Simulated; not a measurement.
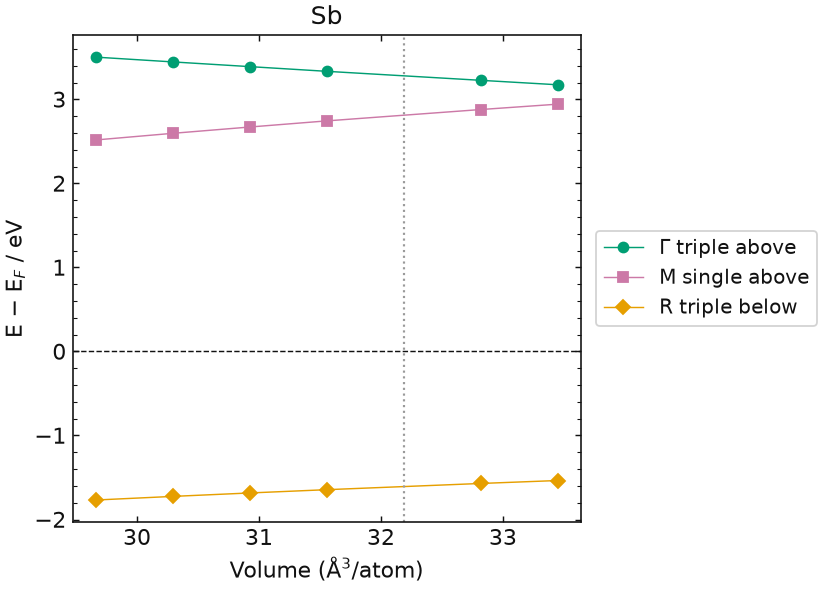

Levels at named k points against volume, from the Fermi level of each run. Each is named by its point, its degeneracy (spin aside) and its side of the Fermi level at the middle volume, where it is the nearest level on that side. One run is left out (dotted line).

System: simple cubic Sb, space group Pm-3m, 1 atom in the cell. The cell is scaled at fixed shape and fractional positions; at the middle volume, cubic a = 3.160 Å. Method: r2SCAN, all-electron LAPW, no spin polarisation, no spin-orbit coupling, 8×8×8 k mesh, Fermi-Dirac smearing of 0.05 eV.

```
       volume  Γ triple above (eV)  M single above (eV)  R triple below (eV)
29.66 Å³/atom                 3.50                 2.52                −1.77
30.29 Å³/atom                 3.45                 2.60                −1.73
30.92 Å³/atom                 3.39                 2.67                −1.68
31.55 Å³/atom                 3.33                 2.74                −1.65
32.82 Å³/atom                 3.23                 2.88                −1.57
33.45 Å³/atom                 3.17                 2.94                −1.54
```

Estimate the levels at 32.19 Å³/atom.

Fits against the logarithm of the volume give +3.28 eV for Γ triple above, +2.81 eV for M single above and −1.61 eV for R triple below. The run gives +3.28, +2.81 and −1.61 eV; the largest miss is under 0.01 eV.

Does any of these levels cross the Fermi level?

No: each stays on its side over the whole range; the nearest approach is 1.54 eV.

Spin-orbit coupling is left out, which matters for Sb. This isn't the form of Sb at room conditions, which is rhombohedral. The Fermi level is that of this mesh and smearing. The pressure runs from 0 to −6 GPa along the series.

Time and hardware: 7 timed runs behind this (r2SCAN single point) took 3.5 to 3.9 s of wall time each (median 3.7 s), on one thread of Intel Xeon Platinum 8488C (Sapphire Rapids). Launch command: `dft run input.yaml --threads 1 --pin off --max-ram 3072MiB --backend cpu --events-out ev --progress --plain --runs-dir out`. The hosts were shared with other jobs. The program was a development build.
